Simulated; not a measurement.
A periodic structure is given below.

```
K Se
1.0
     5.47006   -3.15814    4.48171
     0.00000    6.31629    4.48171
    -5.47006   -3.15814    4.48171
K Se
8 4
Direct
  0.25037 0.25037 0.75037
  0.75037 0.25037 0.25037
  0.25037 0.75037 0.25037
  0.24963 0.24963 0.24963
  0.75037 0.75037 0.75037
  0.74963 0.24963 0.74963
  0.24963 0.74963 0.74963
  0.74963 0.74963 0.24963
  0.00000 0.00000 0.00000
  0.50000 0.00000 0.50000
  0.00000 0.50000 0.50000
  0.50000 0.50000 0.00000
```

> What does this file describe?

The compound is K₂Se. Strictly the space group is R-3m (No. 166, within 0.01 Å). It is a distorted form of a face-centred cubic structure, space group Fm-3m (No. 225) within 0.25 Å: antifluorite. Atoms per cell: 12 (8 K, 4 Se). K is coordinated by four Se in a tetrahedral arrangement at 3.35 Å. Each Se atom is coordinated by eight K in a cubic arrangement at 3.35 Å. The bonds build a three-dimensional framework.

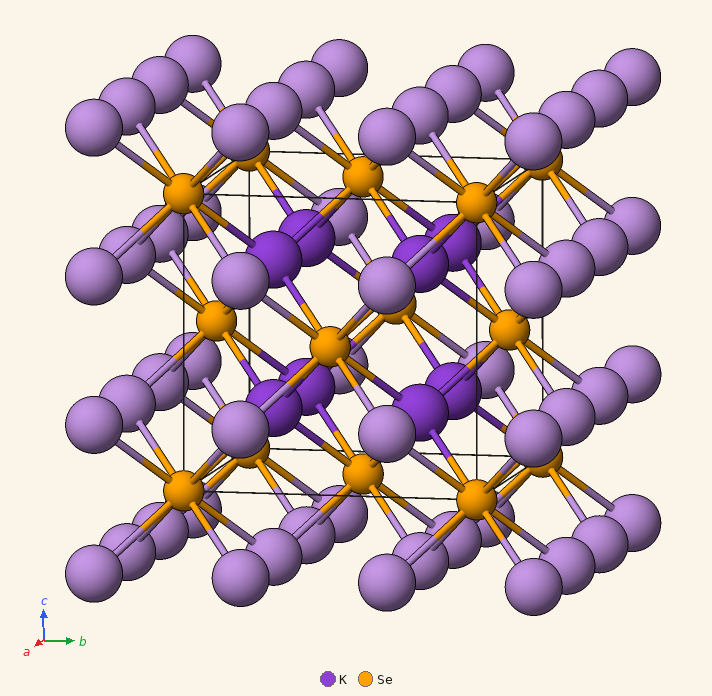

The figure gives a ball-and-stick picture of the atoms, viewed slightly off an axis. The drawn cell (a repeat of the simulation cell) is drawn as a box. The bonded neighbours beyond the faces are included, in fainter colours. Colours: potassium purple, selenium orange.

The cell started as a structure as deposited in the Crystallography Open Database, with elements exchanged, so it need not be a known form of the compound. Earlier steps of the study may have refined or changed the cell and positions. An electronic-structure calculation with the program was run on it.

Time and hardware: the run behind this (3 atoms in its input, 2 SCF iterations) took 15 s (wall time) on one thread (processor not recorded). The program was a development build.
